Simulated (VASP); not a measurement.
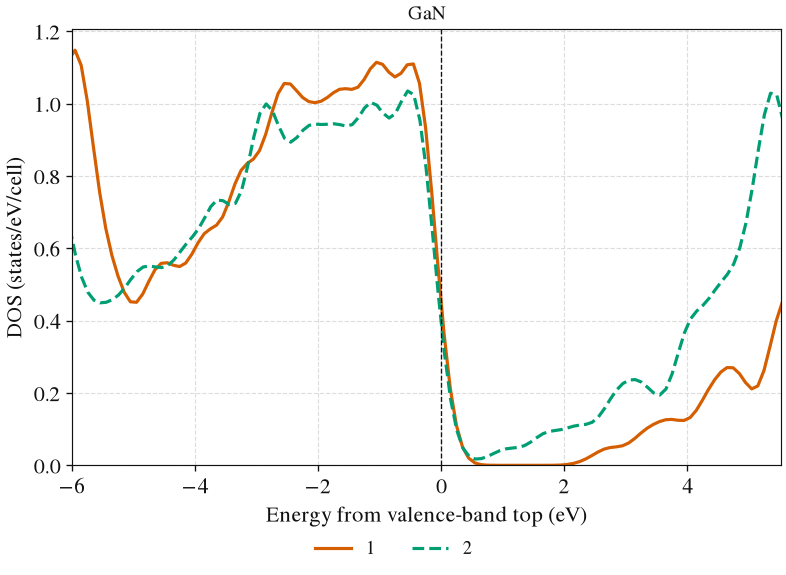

Total densities of states of rocksalt GaN, space group Fm-3m (No. 225), 2 atoms in the primitive cell (cubic a = 4.222 Å), by two methods on the same cell. The DOS curves are built from the levels of the k mesh with Gaussians 0.55 eV wide, which also blur the band edges; ripples of that width can come from the mesh. Each is counted from its own valence-band top.

### Which curve is which? The methods: PBEsol, TB-mBJ.

1 is TB-mBJ; 2 is PBEsol. TB-mBJ gives a gap of 2.28 eV and PBEsol gives a gap of 0.53 eV.

Settings. TB-mBJ: VASP PAW PBE potentials, release 64 (Ga_d, N), no spin polarisation, no spin-orbit coupling, 14×14×14 k mesh, 520 eV cutoff, Gaussian smearing of 0.02 eV (VASP 6.6.1). PBEsol: VASP PAW PBE potentials, release 64 (Ga_d, N), no spin polarisation, no spin-orbit coupling, 14×14×14 k mesh, 520 eV cutoff, Gaussian smearing of 0.02 eV (VASP).

Gaps are the smallest over all k points computed. The PAW data sets were made with another functional. The usual form of GaN is wurtzite. The cell was derived from a database entry in an earlier step, so it needn't be the measured one. TB-mBJ: this is a model potential built to give gaps, with no total energy. LDA, GGA and most meta-GGA functionals understate gaps.

Wall times with 2 atoms in the input: PBEsol band structure, 19 s; TB-mBJ band structure, 76 s. They ran on one MPI rank of Intel Xeon 6975P-C (Granite Rapids). Launch command: `mpirun -np 1 vasp_std > vasp.out`. The times give a sense of scale, and aren't a controlled comparison. The hosts were shared with other jobs, which can slow a run.
